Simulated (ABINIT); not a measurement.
# SiC: geometry relaxation (part 3 of 3)

Continued. System: SiC (P6₃mc, 4 atoms in the cell). Method: Kohn-Sham DFT of a periodic cell, BP86, JTH PAW PBE v2.0, no spin polarisation (ABINIT 10.8.3); cutoff 517.02 eV, 10×10×5 k-mesh, fermi-dirac of 0.05 eV. The structure derives from an entry of the Crystallography Open Database.

Log, continued
```
 Cartesian coordinates (xcart) [bohr]
  2.92600908979618E+00  1.68933213567547E+00  4.84543703261412E+00
 -4.33136354900562E-16  3.37866427135094E+00  4.46164058234236E-02
  2.92600908979618E+00  1.68933213567547E+00  8.45283610359610E+00
 -4.33136354900562E-16  3.37866427135094E+00  3.65201547680541E+00
 Reduced coordinates (xred)
  6.66666666666667E-01  3.33333333333333E-01  5.04646747847071E-01
  3.33333333333333E-01  6.66666666666667E-01  4.64674784707060E-03
  6.66666666666667E-01  3.33333333333333E-01  8.80353252152929E-01
  3.33333333333333E-01  6.66666666666667E-01  3.80353252152929E-01
 Cartesian forces (fcart) [Ha/bohr]; max,rms= 2.59152E-04 1.49621E-04 (free atoms)
 -0.00000000000000E+00 -0.00000000000000E+00 -2.59152019105712E-04
 -0.00000000000000E+00 -0.00000000000000E+00 -2.59152019105712E-04
 -0.00000000000000E+00 -0.00000000000000E+00  2.59152019105712E-04
 -0.00000000000000E+00 -0.00000000000000E+00  2.59152019105712E-04
 Gradient of E wrt nuclear positions in reduced coordinates (gred)
  0.00000000000000E+00 -0.00000000000000E+00  2.48828471759431E-03
  0.00000000000000E+00 -0.00000000000000E+00  2.48828471759431E-03
 -0.00000000000000E+00 -0.00000000000000E+00 -2.48828471759431E-03
 -0.00000000000000E+00 -0.00000000000000E+00 -2.48828471759431E-03
 Scale of Primitive Cell (acell) [bohr]
  5.85201817959236E+00  5.85201817967122E+00  9.60164125358139E+00
 Real space primitive translations (rprimd) [bohr]
  5.85201817959236E+00  0.00000000000000E+00  0.00000000000000E+00
 -2.92600908979618E+00  5.06799640702641E+00  0.00000000000000E+00
  0.00000000000000E+00  0.00000000000000E+00  9.60164125358139E+00
 Unitary Cell Volume (ucvol) [Bohr^3]=  2.84765544547445E+02
 Angles (23,13,12)= [degrees]
  9.00000000000000E+01  9.00000000000000E+01  1.19999999999554E+02
 Lengths [Bohr]
  5.85201817959236E+00  5.85201817967122E+00  9.60164125358139E+00
 Stress tensor in cartesian coordinates (strten) [Ha/bohr^3]
  8.72674644048031E-06  0.00000000000000E+00  0.00000000000000E+00
  0.00000000000000E+00  8.72674631102223E-06  0.00000000000000E+00
  0.00000000000000E+00  0.00000000000000E+00 -3.79117780724371E-06
 Total energy (etotal) [Ha]= -1.94741521100747E+01

 Difference of energy with previous step (new-old):
           Absolute (Ha)=-3.81420E-05
           Relative     =-1.95860E-06

--- Iteration: ( 6/60) Internal Cycle: (1/1)
--------------------------------------------------------------------------------

---SELF-CONSISTENT-FIELD CONVERGENCE--------------------------------------------

--- !BeginCycle
iteration_state: {dtset: 1, itime: 6, icycle: 1, }
solver: {iscf: 17, nstep: 100, nline: 4, wfoptalg: 10, }
tolerances: {tolvrs: 1.00E-09, }
...

     iter   Etot(hartree)      deltaE(h)  residm     nres2
 ETOT  1  -19.474154715084    -1.947E+01 5.998E-03 5.554E-04
 ETOT  2  -19.474152950338     1.765E-06 7.109E-06 5.748E-05
 ETOT  3  -19.474152763215     1.871E-07 8.852E-06 3.943E-06
 ETOT  4  -19.474152753068     1.015E-08 8.026E-06 2.349E-07
 ETOT  5  -19.474152753477    -4.090E-10 9.917E-06 4.202E-08
 ETOT  6  -19.474152753561    -8.432E-11 8.880E-06 1.965E-09
 ETOT  7  -19.474152753569    -7.162E-12 1.089E-05 2.176E-10

 At SCF step    7       nres2   =  2.18E-10 < tolvrs=  1.00E-09 =>converged.

 Cartesian components of stress tensor (hartree/bohr^3)
  sigma(1 1)=  7.30803942E-07  sigma(3 2)=  0.00000000E+00
  sigma(2 2)=  7.30803813E-07  sigma(3 1)=  0.00000000E+00
  sigma(3 3)= -8.92789432E-07  sigma(2 1)=  0.00000000E+00

--- !ResultsGS
iteration_state: {dtset: 1, itime: 6, icycle: 1, }
comment   : Summary of ground state results
lattice_vectors:
- [  5.8497934,   0.0000000,   0.0000000, ]
- [ -2.9248967,   5.0660697,   0.0000000, ]
- [  0.0000000,   0.0000000,   9.6031758, ]
lattice_lengths: [   5.84979,    5.84979,    9.60318, ]
lattice_angles: [ 90.000,  90.000, 120.000, ] # degrees, (23, 13, 12)
lattice_volume:   2.8459455E+02
convergence: {deltae: -7.162E-12, res2:  2.176E-10, residm:  1.089E-05, diffor: null, }
etotal    :  -1.94741528E+01
entropy   :   0.00000000E+00
fermie    :   3.27427450E-01
cartesian_stress_tensor: # hartree/bohr^3
- [  7.30803942E-07,   0.00000000E+00,   0.00000000E+00, ]
- [  0.00000000E+00,   7.30803813E-07,   0.00000000E+00, ]
- [  0.00000000E+00,   0.00000000E+00,  -8.92789432E-07, ]
pressure_GPa:  -5.5784E-03
xred      :
- [  6.6667E-01,   3.3333E-01,   5.0462E-01, Si]
- [  3.3333E-01,   6.6667E-01,   4.6166E-03, Si]
- [  6.6667E-01,   3.3333E-01,   8.8038E-01,  C]
- [  3.3333E-01,   6.6667E-01,   3.8038E-01,  C]
cartesian_forces: # hartree/bohr
- [  9.20594978E-29,   5.31505758E-29,  -6.85444004E-05, ]
- [  9.20594978E-29,   5.31505758E-29,  -6.85444004E-05, ]
- [ -2.76178493E-28,  -1.59451727E-28,   6.85444004E-05, ]
- [  9.20594978E-29,   5.31505758E-29,   6.85444004E-05, ]
force_length_stats: {min:   6.85444004E-05, max:   6.85444004E-05, mean:   6.85444004E-05, }
...

 Integrated electronic density in atomic spheres:
 ------------------------------------------------
 Atom  Sphere_radius  Integrated_density
    1        1.90945          1.65571830
    2        1.90945          1.65571830
    3        1.50737          2.58255072
    4        1.50737          2.58255072

---OUTPUT-----------------------------------------------------------------------

 Cartesian coordinates (xcart) [bohr]
  2.92489671175995E+00  1.68868990391680E+00  4.84592199974806E+00
  4.55206729827284E-16  3.37737980783361E+00  4.43340756718657E-02
  2.92489671175995E+00  1.68868990391680E+00  8.45447654994299E+00
  4.55206729827284E-16  3.37737980783361E+00  3.65288862586680E+00
 Reduced coordinates (xred)
  6.66666666666667E-01  3.33333333333333E-01  5.04616605628480E-01
  3.33333333333333E-01  6.66666666666667E-01  4.61660562848023E-03
  6.66666666666667E-01  3.33333333333333E-01  8.80383394371519E-01
  3.33333333333333E-01  6.66666666666667E-01  3.80383394371520E-01
 Cartesian forces (fcart) [Ha/bohr]; max,rms= 6.85444E-05 3.95741E-05 (free atoms)
  9.20594977705788E-29  5.31505758183504E-29 -6.85444003558522E-05
  9.20594977705788E-29  5.31505758183504E-29 -6.85444003558522E-05
 -2.76178493311736E-28 -1.59451727455051E-28  6.85444003558522E-05
  9.20594977705788E-29  5.31505758183504E-29  6.85444003558522E-05
 Gradient of E wrt nuclear positions in reduced coordinates (gred)
 -5.38529044630877E-28 -2.45222020100737E-44  6.58243930023407E-04
 -5.38529044630877E-28 -2.45222020100737E-44  6.58243930023407E-04
  1.61558713389263E-27  8.56189307246318E-44 -6.58243930023407E-04
 -5.38529044630877E-28 -2.45222020100737E-44 -6.58243930023407E-04
 Scale of Primitive Cell (acell) [bohr]
  5.84979342351991E+00  5.84979342359874E+00  9.60317584815238E+00
 Real space primitive translations (rprimd) [bohr]
  5.84979342351991E+00  0.00000000000000E+00  0.00000000000000E+00
 -2.92489671175995E+00  5.06606971175041E+00  0.00000000000000E+00
  0.00000000000000E+00  0.00000000000000E+00  9.60317584815238E+00
 Unitary Cell Volume (ucvol) [Bohr^3]=  2.84594546040713E+02
 Angles (23,13,12)= [degrees]
  9.00000000000000E+01  9.00000000000000E+01  1.19999999999554E+02
 Lengths [Bohr]
  5.84979342351991E+00  5.84979342359874E+00  9.60317584815238E+00
 Stress tensor in cartesian coordinates (strten) [Ha/bohr^3]
  7.30803942256084E-07  0.00000000000000E+00  0.00000000000000E+00
  0.00000000000000E+00  7.30803812934184E-07  0.00000000000000E+00
  0.00000000000000E+00  0.00000000000000E+00 -8.92789432202935E-07
 Total energy (etotal) [Ha]= -1.94741527535686E+01

 Difference of energy with previous step (new-old):
           Absolute (Ha)=-6.43494E-07
           Relative     =-3.30435E-08

 At Broyd/MD step   6, gradients are converged :
  max grad (force/stress) = 8.9279E-05 < tolmxf= 1.0000E-04 ha/bohr (free atoms)

================================================================================

 ----iterations are completed or convergence reached----

 Mean square residual over all n,k,spin=   21.698E-09; max=  10.887E-06
 reduced coordinates (array xred) for    4 atoms
       0.666666666667      0.333333333333      0.504616605628
       0.333333333333      0.666666666667      0.004616605628
       0.666666666667      0.333333333333      0.880383394372
       0.333333333333      0.666666666667      0.380383394372
 rms dE/dt=  4.3091E-04; max dE/dt=  1.0101E-03; dE/dt below (all hartree)
    1       0.000000000000      0.000000000000      0.001010050043
    2       0.000000000000      0.000000000000      0.001010050043
    3       0.000000000000      0.000000000000     -0.000306437817
    4       0.000000000000      0.000000000000     -0.000306437817

 cartesian coordinates (angstrom) at end:
    1      1.54778868305845     0.89361621282851     2.56435148634048
    2      0.00000000000000     1.78723242565702     0.02346058249608
    3      1.54778868305845     0.89361621282851     4.47391631730849
    4      0.00000000000000     1.78723242565702     1.93302541346410

 cartesian forces (hartree/bohr) at end:
    1      0.00000000000000     0.00000000000000    -0.00006854440036
    2      0.00000000000000     0.00000000000000    -0.00006854440036
    3     -0.00000000000000    -0.00000000000000     0.00006854440036
    4      0.00000000000000     0.00000000000000     0.00006854440036
 frms,max,avg= 3.9574128E-05 6.8544400E-05   0.000E+00  0.000E+00 -3.663E-05 h/b

 cartesian forces (eV/Angstrom) at end:
    1      0.00000000000000     0.00000000000000    -0.00352469478261
    2      0.00000000000000     0.00000000000000    -0.00352469478261
    3     -0.00000000000000    -0.00000000000000     0.00352469478261
    4      0.00000000000000     0.00000000000000     0.00352469478261
 frms,max,avg= 2.0349835E-03 3.5246948E-03   0.000E+00  0.000E+00 -1.884E-03 e/A
 length scales=  5.849793423520  5.849793423599  9.603175848152 bohr
              =  3.095577366117  3.095577366159  5.081781807689 angstroms
 Fermi (or HOMO) energy (eV) =   8.90975   Average Vxc (eV)= -11.34895
 Eigenvalues (   eV  ) for nkpt=  42  k points:
 kpt#   1, nband= 12, wtk=  0.00200, kpt=  0.0000  0.0000  0.0000 (reduced coord)
  -7.77762   -4.30327   -0.93183    6.32980    6.32980    7.53175    7.64634    7.64634
  12.29169   13.61554   14.19050   14.19050
 prteigrs : prtvol=0 or 1, do not print more k-points.

--- !EnergyTerms
iteration_state     : {dtset: 1, itime: 6, icycle: 1, }
comment             : Components of total free energy in Hartree
kinetic             :  1.01023481260541E+01
hartree             :  2.41532613913605E+00
xc                  : -9.32615038162769E+00
Ewald energy        : -2.07698865818915E+01
psp_core            :  1.02394659406507E+00
local_psp           : -8.23212629103338E+00
PAW spherical_terms :  5.31239111552203E+00
internal            : -1.94741512797754E+01
'-kT*entropy'       : -1.44943271213527E-14
total_energy        : -1.94741512797754E+01
total_energy_eV     : -5.29918652286634E+02
...

--- !EnergyTermsDC
iteration_state     : {dtset: 1, itime: 6, icycle: 1, }
comment             : '"Double-counting" decomposition of free energy'
band_energy         :  9.71623140338052E-01
Ewald energy        : -2.07698865818915E+01
psp_core            :  1.02394659406507E+00
xc_dc               : -3.61832734463078E+00
PAW spherical_terms :  2.91849143855066E+00
internal            : -1.94741527535685E+01
'-kT*entropy'       : -1.44943271213527E-14
total_energy_dc     : -1.94741527535686E+01
total_energy_dc_eV  : -5.29918692390588E+02
...

--- !EnergyTermsWithPAWCore
iteration_state     : {dtset: 1, itime: 6, icycle: 1, }
comment             : 'Components of total free energy, including PAW core contributions'
Total energy        : -6.56737130025411E+02
Total energy DC     : -6.56737131499205E+02
Total energy (eV)   : -1.78707277071985E+04
Total energy DC (eV): -1.78707277473025E+04
...

 rms coord change=  2.6654E-03   atom, delta coord (reduced):
     1        0.000000000000      0.000000000000      0.004616605628
     2        0.000000000000      0.000000000000      0.004616605628
     3        0.000000000000      0.000000000000     -0.004616605628
     4        0.000000000000      0.000000000000     -0.004616605628

 Cartesian components of stress tensor (hartree/bohr^3)
  sigma(1 1)=  7.30803942E-07  sigma(3 2)=  0.00000000E+00
  sigma(2 2)=  7.30803813E-07  sigma(3 1)=  0.00000000E+00
  sigma(3 3)= -8.92789432E-07  sigma(2 1)=  0.00000000E+00

-Cartesian components of stress tensor (GPa)         [Pressure= -5.5784E-03 GPa]
- sigma(1 1)=  2.15009943E-02  sigma(3 2)=  0.00000000E+00
- sigma(2 2)=  2.15009905E-02  sigma(3 1)=  0.00000000E+00
- sigma(3 3)= -2.62667720E-02  sigma(2 1)=  0.00000000E+00

== END DATASET(S) ==============================================================
================================================================================

 -outvars: echo values of variables after computation  --------
            acell      5.8497934235E+00  5.8497934236E+00  9.6031758482E+00 Bohr
           etotal     -1.9474152754E+01
            fcart      9.2059497771E-29  5.3150575818E-29 -6.8544400356E-05
                       9.2059497771E-29  5.3150575818E-29 -6.8544400356E-05
                      -2.7617849331E-28 -1.5945172746E-28  6.8544400356E-05
                       9.2059497771E-29  5.3150575818E-29  6.8544400356E-05
            rprim      1.0000000000E+00  0.0000000000E+00  0.0000000000E+00
                      -4.9999999999E-01  8.6602540379E-01  0.0000000000E+00
                       0.0000000000E+00  0.0000000000E+00  1.0000000000E+00
           strten      7.3080394226E-07  7.3080381293E-07 -8.9278943220E-07
                       0.0000000000E+00  0.0000000000E+00  0.0000000000E+00
           xangst      1.5477886831E+00  8.9361621283E-01  2.5643514863E+00
                       2.4088502751E-16  1.7872324257E+00  2.3460582496E-02
                       1.5477886831E+00  8.9361621283E-01  4.4739163173E+00
                       2.4088502751E-16  1.7872324257E+00  1.9330254135E+00
             xred      6.6666666667E-01  3.3333333333E-01  5.0461660563E-01
                       3.3333333333E-01  6.6666666667E-01  4.6166056285E-03
                       6.6666666667E-01  3.3333333333E-01  8.8038339437E-01
                       3.3333333333E-01  6.6666666667E-01  3.8038339437E-01
 Calculation completed.
```

Trajectory as extended XYZ (Å, eV, eV/Å), 6 frames, from step=0 to step=5
```
4
Lattice="3.0760 0.0000 0.0000 -1.5380 2.6639 0.0000 0.0000 0.0000 5.0480" Properties=species:S:1:pos:R:3:forces:R:3 step=0 energy=-529.87099
Si    1.5380    0.8880    2.5240    0.0000   0.0000   0.7527
Si    0.0000    1.7759    0.0000    0.0000   0.0000   0.7527
C     1.5380    0.8880    4.4675    0.0000   0.0000  -0.7527
C     0.0000    1.7759    1.9435    0.0000   0.0000  -0.7527
4
Lattice="3.0946 0.0000 0.0000 -1.5473 2.6800 0.0000 0.0000 0.0000 5.0558" Properties=species:S:1:pos:R:3:forces:R:3 step=1 energy=-529.90250
Si    1.5473    0.8933    2.5357    0.0000   0.0000   0.4720
Si    0.0000    1.7867    0.0078    0.0000   0.0000   0.4720
C     1.5473    0.8933    4.4666    0.0000   0.0000  -0.4720
C     0.0000    1.7867    1.9387    0.0000   0.0000  -0.4720
4
Lattice="3.1052 0.0000 0.0000 -1.5526 2.6892 0.0000 0.0000 0.0000 5.0670" Properties=species:S:1:pos:R:3:forces:R:3 step=2 energy=-529.91556
Si    1.5526    0.8964    2.5513    0.0000   0.0000   0.1376
Si    0.0000    1.7928    0.0178    0.0000   0.0000   0.1376
C     1.5526    0.8964    4.4665    0.0000   0.0000  -0.1376
C     0.0000    1.7928    1.9330    0.0000   0.0000  -0.1376
4
Lattice="3.1025 0.0000 0.0000 -1.5513 2.6869 0.0000 0.0000 0.0000 5.0736" Properties=species:S:1:pos:R:3:forces:R:3 step=3 energy=-529.91764
Si    1.5513    0.8956    2.5581    0.0000   0.0000   0.0401
Si    0.0000    1.7912    0.0212    0.0000   0.0000   0.0401
C     1.5513    0.8956    4.4689    0.0000   0.0000  -0.0401
C     0.0000    1.7912    1.9321    0.0000   0.0000  -0.0401
4
Lattice="3.0968 0.0000 0.0000 -1.5484 2.6819 0.0000 0.0000 0.0000 5.0810" Properties=species:S:1:pos:R:3:forces:R:3 step=4 energy=-529.91868
Si    1.5484    0.8940    2.5641    0.0000   0.0000  -0.0133
Si    0.0000    1.7879    0.0236    0.0000   0.0000  -0.0133
C     1.5484    0.8940    4.4730    0.0000   0.0000   0.0133
C     0.0000    1.7879    1.9326    0.0000   0.0000   0.0133
4
Lattice="3.0956 0.0000 0.0000 -1.5478 2.6808 0.0000 0.0000 0.0000 5.0818" Properties=species:S:1:pos:R:3:forces:R:3 step=5 energy=-529.91869
Si    1.5478    0.8936    2.5644    0.0000   0.0000  -0.0035
Si    0.0000    1.7872    0.0235    0.0000   0.0000  -0.0035
C     1.5478    0.8936    4.4739    0.0000   0.0000   0.0035
C     0.0000    1.7872    1.9330    0.0000   0.0000   0.0035
```

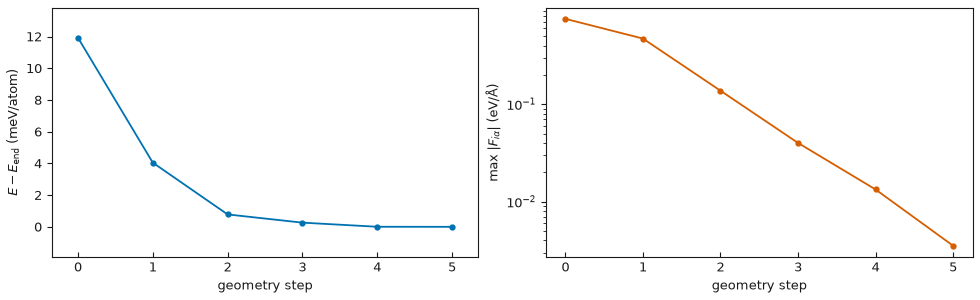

Figure 1. Progress of the relaxation, step by step (steps are counted from 0).

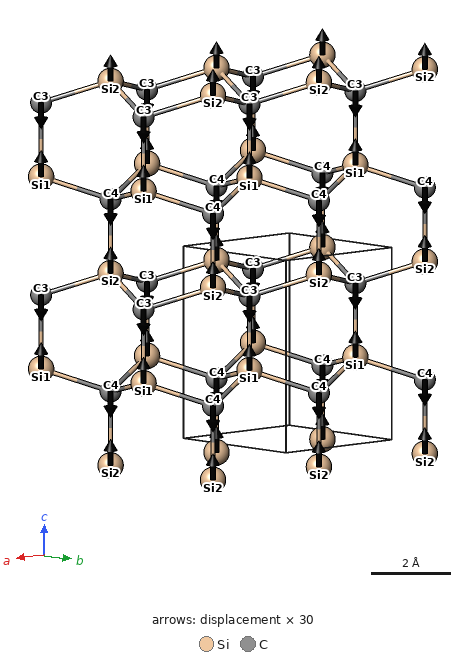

Figure 2. The starting structure with the displacements (without the part carried along by the change of the cell) as black arrows, magnified 30 times (ball-and-stick view of the cell of the calculation, repeated 3 × 2 × 2, seen at an oblique angle). The largest moves relative to the cell, 0.023 Å, are those of Si1, Si2, C3 and C4. Largest moves by element: Si 0.023 Å, C 0.023 Å. Cell: a = b 3.076 → 3.096 Å (+0.6 %), c 5.048 → 5.082 Å (+0.7 %). Volume +2.0 %. Among the contacts that change: Si1–C3 1.943 → 1.910 Å, Si1–C4 1.868 → 1.895 Å. The space group stays P6_3mc (No. 186). The energy falls by 11.9 meV per atom in 5 geometry steps. The largest force component goes from 0.75 to 0.0035 eV/Å. (Atoms are counted from 1 in the order of the input.)

This output came from the following input.

Input
```
# Pseudopotentials
pp_dirpath "./"
pseudos "Si.GGA_PBE-JTH.xml, C.GGA_PBE-JTH.xml"

# Structure
acell 5.8127975593 5.8127975593 9.5393374771
rprim
     1.0000000000     0.0000000000     0.0000000000
    -0.5000000000     0.8660254038     0.0000000000
     0.0000000000     0.0000000000     1.0000000000
ntypat 2
znucl 14 6
natom 4
typat 1 1 2 2
xred
     0.6666666667     0.3333333333     0.5000000000
     0.3333333333     0.6666666667     0.0000000000
     0.6666666667     0.3333333333     0.8850000000
     0.3333333333     0.6666666667     0.3850000000
chkprim 0
chksymtnons 0
tolsym 1.0e-6

# Plane-wave basis
ecut 19.0
pawecutdg 38.0
pawxcdev 0
pawovlp -1

# k points
kptopt 1
ngkpt 10 10 5
nshiftk 1
shiftk 0.0 0.0 0.0

# Exchange and correlation
ixc -106132

# Bands and occupations
nband 12
occopt 3
tsmear 0.05 eV

# SCF cycle
nstep 100
tolvrs 1.0e-9

# Output
iomode 3
prtwf 0
prtden 0
prteig 0
prtebands 0
enunit 1

# Relaxation
ionmov 2
ntime 60
tolmxf 0.0001
optcell 2
dilatmx 1.08
ecutsm 0.5
```

Run as:
```bash
abinit run.abi > log 2>&1
```

Summary

```tsv
quantity	value
outcome	converged
space group (tolerance 0.01 Å)	P6₃mc (186)
electrons treated	16
free energy	−529.9187 eV
gap on the k-point mesh	2.54 eV
pressure	−0.01 GPa
final volume	42.17 Å³
largest force (length of the vector) at the end	0.004 eV/Å
final cell	a = 3.096 Å, b = 3.096 Å, c = 5.082 Å, α = 90.00°, β = 90.00°, γ = 120.00°
hardware	1 thread of Arm Neoverse V2, 24 GiB of memory available, shared host
wall time	2 min
peak memory	0.12 GiB
```
